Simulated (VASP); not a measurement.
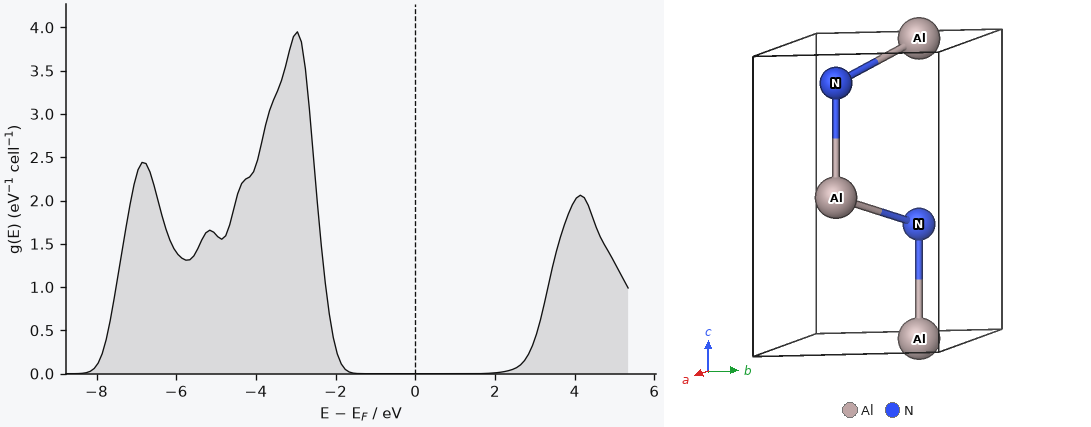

Write a caption that states what the plot shows.

Density of states of wurtzite AlN, space group P6_3mc (No. 186), 4 atoms in the cell (a = 3.128 Å, c = 5.016 Å (hexagonal axes)), beside the structure. Computed with VASP 6.6.1: PBE, VASP PAW PBE potentials, release 64 (Al, N), no spin polarisation, no spin-orbit coupling, 12×12×6 k mesh, 520 eV cutoff, Gaussian smearing of 0.03 eV. Energies are counted from the Fermi level, put mid-gap where there is a gap. The DOS curve is built from the levels of the k mesh with Gaussians 0.55 eV wide, which also blur the band edges; ripples of that width can come from the mesh.

There is a gap; over the k points computed it is 4.06 eV (direct to within 0.02 eV). Within the window shown, the tallest peak of the filled states lies 0.9 eV under the valence-band top, at about 3.9 states per eV and cell.

LDA, GGA and most meta-GGA functionals understate gaps. The cell was derived from a database entry in an earlier step, so it needn't be the measured one.

Time and hardware: the PBE band structure behind this (4 atoms in its input) took 65 s (wall time) on one MPI rank of Intel Xeon Platinum 8488C (Sapphire Rapids). Command: `mpirun -np 1 vasp_std > vasp.out`. The host was shared with other jobs.
